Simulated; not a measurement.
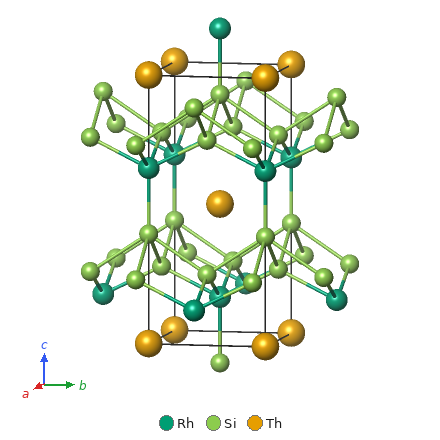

The compound is ThSi₃Rh (space group I4mm, No. 107), taken as the geometry relaxed at fixed volume with the program, DFT PBEsol, scalar-relativistic, plane waves, PAW.

Bonds are taken as Rh–Si below 2.7 Å and Si–Si below 2.8 Å; Th is left out of the net, as the electropositive filling of the structure. Atoms with one bond or none are removed and atoms with two bonds are replaced by edges, until no such atom is left.

> What kind of net remains, and which atoms are its nodes?

A binodal (4,5)-connected, three-periodic net: Si(4b) is a 4-connected node; Rh and Si(2a) are 5-connected nodes, in the ratio 1:1.

> Which named net is it?

It is the tcs net, known from the Cr-Si framework of the ThCr2Si2 type with its Si-Si bonds.

> Is the net interpenetrated?

It is a single net, without interpenetration.

> Give the point symbol of each node (shortest cycle at each angle).

Si(4b): 4^4.6^2; Rh and Si(2a): 4^4.6^6.

The simplified net, drawn on the atoms' positions. Nodes are coloured by topological kind. Short stubs are edges that leave the cut-out.

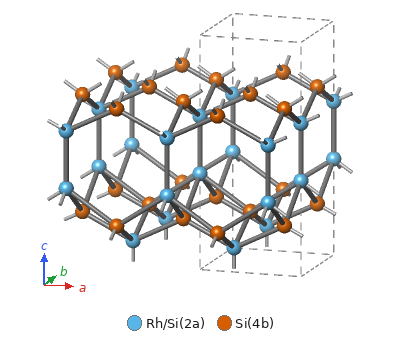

Cost: the PBEsol fixed-volume relaxation behind this (5 atoms in its input) took 42 s of wall time on 4 threads of Arm Neoverse V1, with a peak memory of 0.56 GiB. Command: `dft run input.yaml --threads 4 --pin off --max-ram 8192MiB --backend cpu --events-out ev --progress --plain --runs-dir out`. The host was shared with other jobs. The program was a development build.
